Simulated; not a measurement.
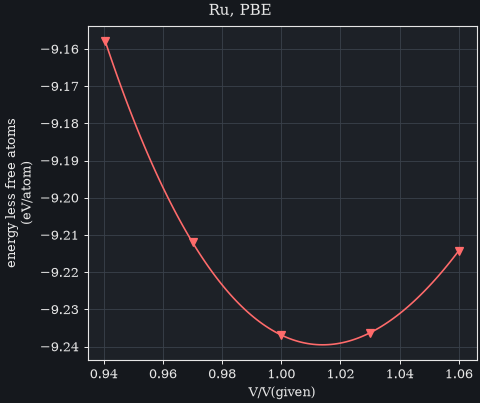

The plot gives the computed energy less free atoms against V/V(given) for Ru, space group P6_3/mmc (No. 194).

The given structure:
```
Ru
1.0
     2.70580    0.00000    0.00000
    -1.35290    2.34329    0.00000
     0.00000    0.00000    4.28190
Ru
2
Direct
  0.33333 0.66667 0.25000
  0.66667 0.33333 0.75000
```

Method: periodic Kohn-Sham DFT of a crystal at fixed atoms, scaled to the stated factor times the given cell; pressure positive in compression, energy less spherical unpolarised free atoms. Level: PBE.

method all-electron LAPW; relativity scalar; k mesh 14×14×8; occupations Fermi–Dirac; smearing width 0.03 eV; basis error target 0.5 (meV/atom); nucleus Gaussian.

V(given) is 13.57 Å³/atom.

From this curve and the settings, what does the calculation give for the pressure at the same points?

The pressure falls from 28.2 GPa at V/V(given) 0.941 to −12.4 GPa at 1.060, and changes sign near 1.015.

```tsv
V/V(given)	pressure (GPa)
0.941	28.2
0.970	15.4
1.000	4.5
1.030	-4.7
1.060	-12.4
```

Note: the atomic fractions, and in a volume scan the shape, are frozen while scaling, which makes layered, chain and framework solids too stiff.

Timing: 5 timed runs behind this (inputs of 2 atoms) took 24 to 34 s of wall time each (median 29 s), on one thread (processor not recorded). The program was a development build.
